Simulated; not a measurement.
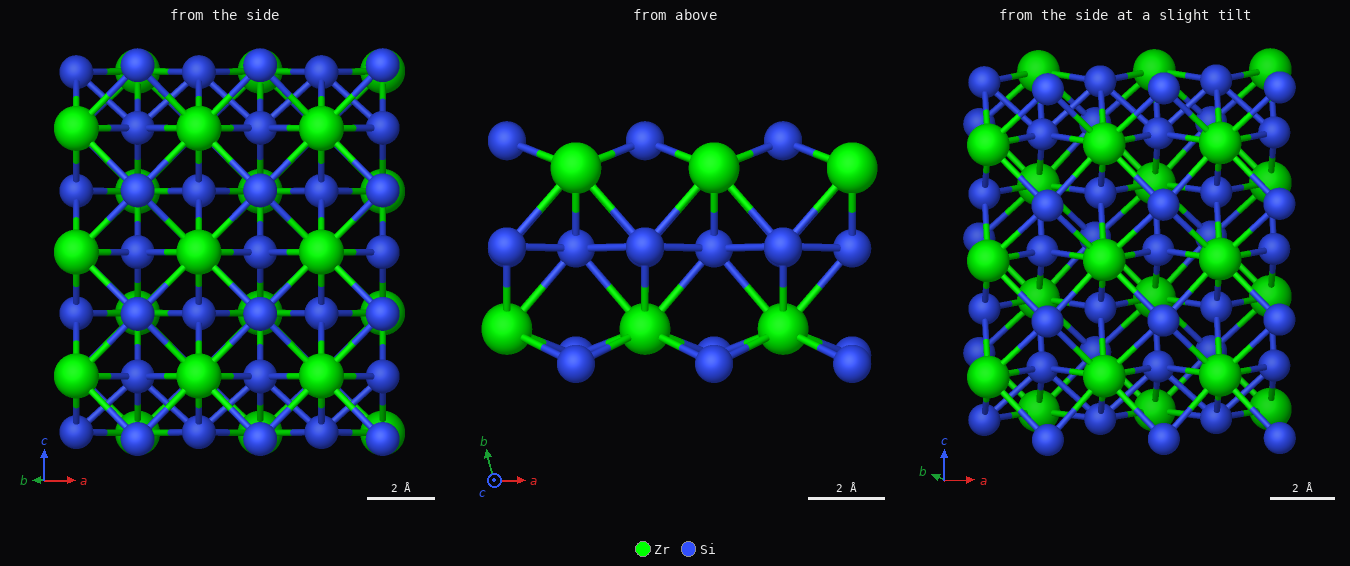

A ball-and-stick picture of a periodic slab, seen from the side, from above and from the side at a slight tilt. The surface normal points up in side views; the vacuum is left out. 3×1 cells are drawn in the plane, with atoms at the edges repeated.

The cell holds 7 Zr, 14 Si. The slab was cut from bulk ZrSi2 (Cmcm).

Name the terminations.

The top face ends in Si and Zr, the bottom face in Si and Zr. The two faces are alike.

Estimate the thickness.

About 11 Å from the lowest to the highest atom.

Write the layer sequence, upper face first.

Seven planes: ZrSi2 / ZrSi2 / ZrSi2 / ZrSi2 / ZrSi2 / ZrSi2 / ZrSi2.

Give the Miller indices of the face.

(0 0 1).

Setup: unnamed code, DFT PBEsol, scalar-relativistic, plane waves, PAW; wavefunction cutoff 420 eV, k-grid 10×5×1, Gaussian smearing of 0.1 eV, no spin polarisation.

Predict the work functions of both surfaces.

4.36 eV on both faces.

The structure comes from a structure based on an entry of the Crystallography Open Database, from which, or from its relaxed cell, a slab was cut. The atoms were relaxed in a fixed cell with DFT PBEsol, scalar-relativistic, plane waves, PAW.

Timing: the PBEsol relaxation behind this (21 atoms in its input) took 8.5 min of wall time on 2 threads of Intel Xeon Platinum 8488C (Sapphire Rapids), with a peak memory of 2 GiB. Command: `dft run input.yaml --threads 2 --pin off --max-ram 5120MiB --backend cpu --events-out ev --progress --plain --runs-dir out`. The host was shared, and the program was a development build.
